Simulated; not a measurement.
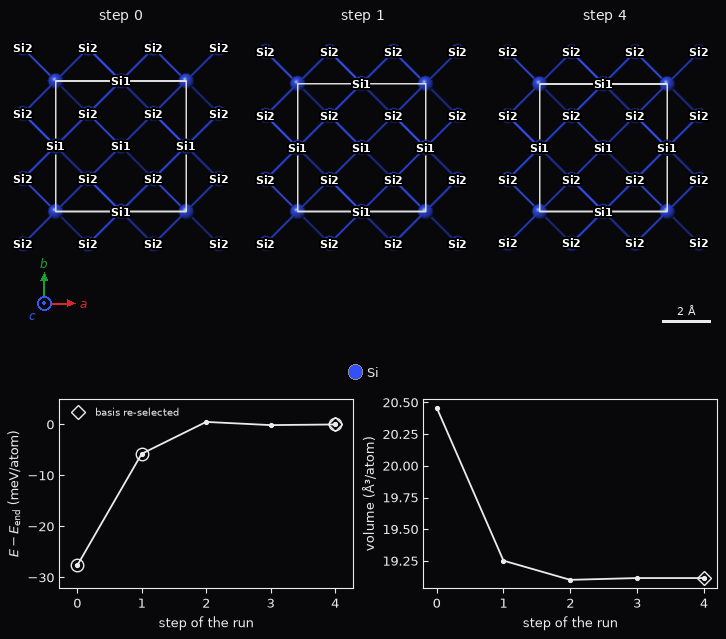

Frames of a relaxation of crystalline Si (set up in Fd-3m), marked on the history of the run. Style: ball-and-stick. Shown: the conventional cell (4 times the calculation's cell), along the c axis. Lengths and directions refer to the drawn axes.

Case: relaxed at 7 GPa.

All numbers below come from an electronic-structure code, DFT PBE, scalar-relativistic, plane waves, PAW.

Input
```yaml
crystal:
  lattice:
    - [0.0, 2.7350573033, 2.7350573033]
    - [2.7350573033, 0.0, 2.7350573033]
    - [2.7350573033, 2.7350573033, 0.0]
  atoms:
    - { symbol: Si, position: [0.5, 0.5, 0.5] }
    - { symbol: Si, position: [0.75, 0.75, 0.75] }
basis:
  ecutwfc: 420
kpoints:
  mp_grid: { grid: [10, 10, 10] }
hamiltonian:
  xc: pbe
scf:
  occupations: { method: fixed }
output:
  forces: true
  stress: true
  eigenvalues: true
  write_density: true
  write_potential: true
  elf: true
  volumetric_format: npy
relax:
  adjacent_minimum: "off"
  f_tol: 0.001
  max_steps: 60
  cell: { stress_tol: 0.02, p_target: 7.0 }
```

Command:
```bash
dft run input.yaml --threads 1 --pin off --max-ram 3072MiB --backend cpu --events-out ev --progress --plain --runs-dir out
```

What happens along the run?

Answer. The atoms keep their places relative to the cell (all moves are under 0.005 Å). The drawn cell changes as follows: a = b = c 5.470 → 5.348 Å (−2.2 %); the volume changes by −6.6 %. Some distances before and after: Si1–Si2 2.369 → 2.316 Å. The space group stays Fd-3m (No. 227). After 3 accepted moves (4 points after the start) the energy has risen by 27.7 meV per atom. With the target pressure of 7 GPa, the enthalpy E + pV changes by −31.1 meV per atom. All forces vanish by symmetry, so only the cell relaxes. Pressure: 0.01 GPa at the start and 6.99 GPa at the end. The SCF was repeated once at an unchanged geometry on a basis and grid sized afresh for the cell, which shifted the energy by 0.1 meV per atom at most. Cost: 5.8 s on 1 thread of Arm Neoverse V2, on a shared host, peak memory 0.29 GiB. Energy changes below include the shifts from bases selected anew. From step 0 to 1: volume −5.9 %, energy +21.9 meV per atom. From step 1 to 4: volume −0.7 %, energy +5.7 meV per atom.
